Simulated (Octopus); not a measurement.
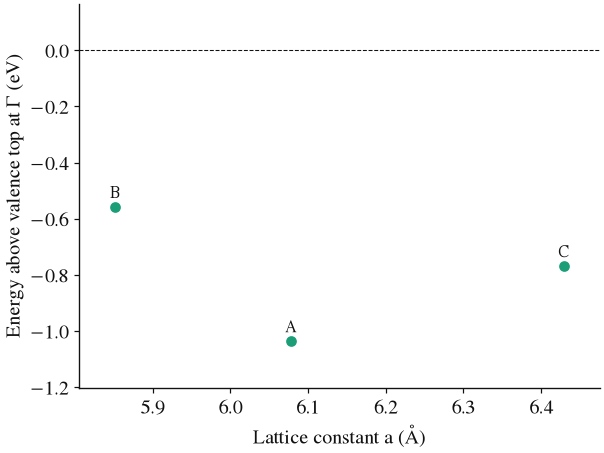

Lowest conduction level at Γ, counted from the valence-band top at Γ, for three zincblende crystals against the lattice constant, each in its database cell. A negative value at Γ means that the s-like level, then filled, lies under the p-like triplet: the bands are inverted and there is no gap. All by Octopus with PBEsol, without spin-orbit coupling, no moments; potentials: pseudodojo_pbesol (PseudoDojo 0.4, PBEsol).

Question: Which letter is which compound? They are HgS, HgSe and HgTe.

Answer: A is HgSe; B is HgS; C is HgTe.

Question: How does the value at Γ change from S to Te?

Answer: HgS −0.56, HgSe −1.04 and HgTe −0.77 eV: it doesn't move in one direction down the group.

```csv
compound,a (Å),k mesh,Γ (eV)
HgS,5.852,8×8×8,−0.56
HgSe,6.078,8×8×8,−1.04
HgTe,6.429,7×7×7,−0.77
```

Spin-orbit coupling is left out, which matters for Hg, Te and Se. The usual form of HgS is cinnabar. Whether the bands of zincblende HgS are inverted is disputed; GW and measurements point to a positive gap. The cells aren't all at rest for this functional, so they lie at different pressures.

Time and hardware: 3 timed runs behind this (PBEsol single point; inputs of 2 atoms) took 5.4 to 17 min of wall time each, on one thread of various Arm Neoverse and Intel Xeon processors. Launch command: `OMP_NUM_THREADS=1 octopus > out.log`. The hosts were shared, so the times are rough.
